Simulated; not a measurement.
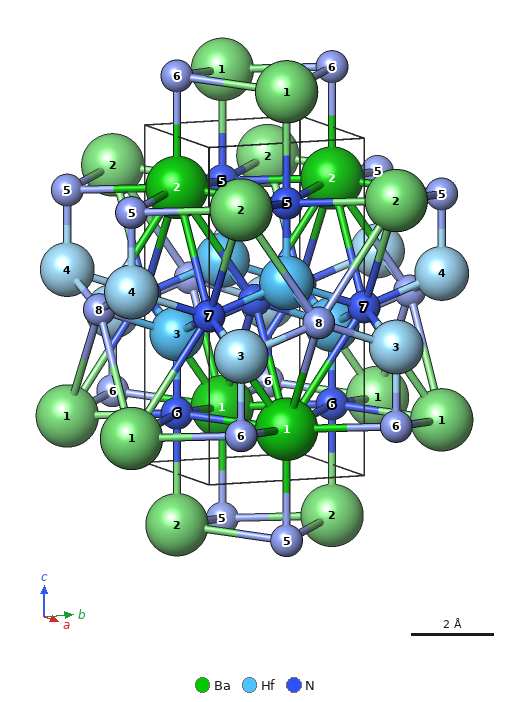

Fig. 1: The input geometry (ball-and-stick view of the cell of the calculation, seen slightly off an axis; neighbours outside the cell are drawn fainter; atoms are numbered from 1 in the order of the input).

## Single-point calculation of BaHfN2

The run: single-point calculation of BaHfN2 (P4/nmm, 8 atoms in the cell). Method and program: DFT, r2SCAN, plane waves, PAW.

The structure derives from a Materials Project entry.

The input:
```yaml
crystal:
  lattice:
    - [4.1322767524, 0.0, 0.0]
    - [0.0, 4.1322767524, 0.0]
    - [0.0, 0.0, 8.3930523163]
  atoms:
    - { symbol: Ba, position: [0.0, 0.5, 0.1514273056] }
    - { symbol: Ba, position: [0.5, 0.0, 0.8485726944] }
    - { symbol: Hf, position: [0.5, 0.0, 0.4145063922] }
    - { symbol: Hf, position: [0.0, 0.5, 0.5854936078] }
    - { symbol: "N", position: [0.0, 0.5, 0.8210322948] }
    - { symbol: "N", position: [0.5, 0.0, 0.1789677052] }
    - { symbol: "N", position: [0.0, 0.0, 0.5] }
    - { symbol: "N", position: [0.5, 0.5, 0.5] }
basis:
  ecutwfc: 500
  ecutrho_ratio: 0
kpoints:
  mp_grid: { grid: [8, 8, 4] }
hamiltonian:
  xc: r2scan
scf:
  occupations: { method: gaussian, width: 0.02 }
  max_iter: 75
output:
  forces: true
  eigenvalues: true
  stress: true
```

Launched with:
```bash
dft run input.yaml --threads 2 --pin off --max-ram 4096MiB --backend cpu --events-out ev --progress --plain --runs-dir out
```

The program's output:
```
Error: invalid value for `basis.ecutrho_ratio`: must be in [1, 1024]; got 0
```

What the run reported:

| quantity | value |
| --- | --- |
| outcome | refused by the program |
| space group (tolerance 0.01 Å) | P4/nmm (129) |
| hardware | 2 threads of AMD EPYC (Zen 3), 192 GiB of memory available, shared host |

What went wrong:

A setting was made wrong on purpose: a density cutoff under the waves' (`basis.ecutrho_ratio`). The density grid cannot represent the products of the waves. The program refused the input: “invalid value for `basis.ecutrho_ratio`: must be in [1, 1024]; got 0”

Cost: the run behind this (8 atoms in its input) lasted 0.25 s of wall time on 2 threads of AMD EPYC 7R43 (Zen 3). The machine was shared, so the time is rough. The program was a development build.
